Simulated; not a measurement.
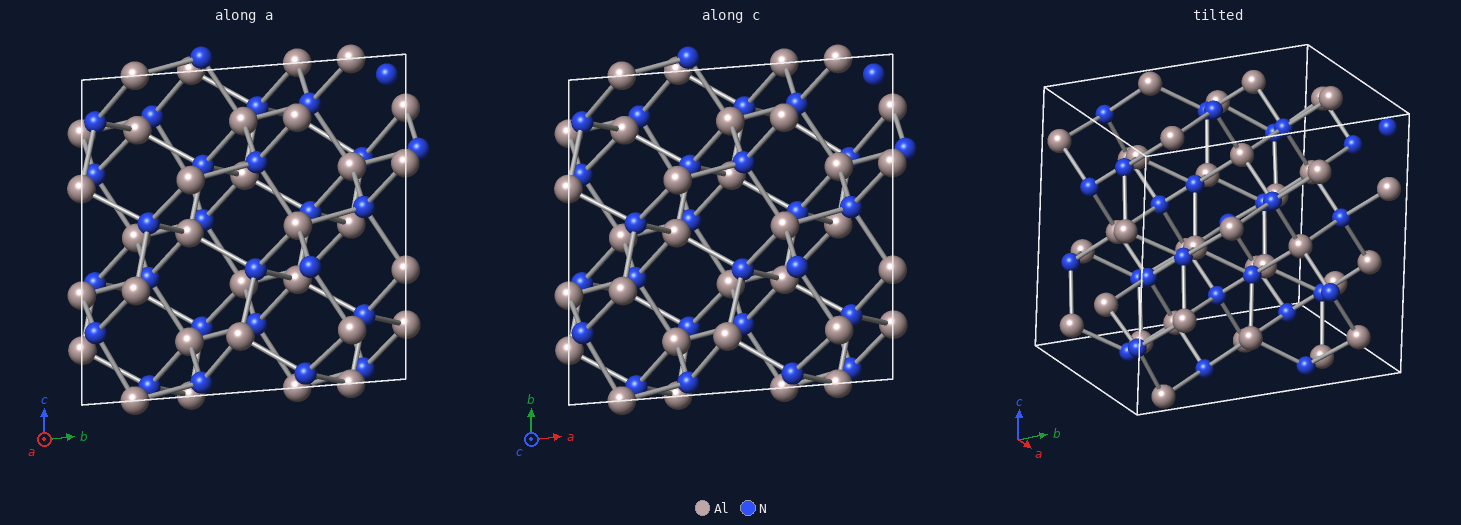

Shown here is a ball-and-stick view of the crystal, taken along the a axis, along the c axis and slightly off an axis. The simulation cell is drawn as a box. Cell: a = 8.023 Å, b = 8.023 Å, c = 8.023 Å, α = 85.02°, β = 85.02°, γ = 85.02°.

Characterise what is shown.

This is Al$_{24}$N$_{25}$. Space group: R3 (No. 146). Lattice: rhombohedral (trigonal R). Atoms per cell: 49 (24 Al, 25 N). Counting contacts within bonding distance, the coordination numbers are Al 4 to 5 (mean 4.1) and N 3 to 4 (mean 4.0). The bonds build a three-dimensional framework.

Starting structure: a structure listed in the Materials Project, repeated into a supercell with a point defect put in. The atoms were relaxed in a fixed cell with DFT PBE, scalar-relativistic, plane waves, PAW.

Time and hardware: a run of the PBE relaxation behind this (49 atoms in its input) took 99 s of wall time on 4 threads of Arm Neoverse V1, with a peak memory of 1.8 GiB. The host was shared, and the program was a development build.
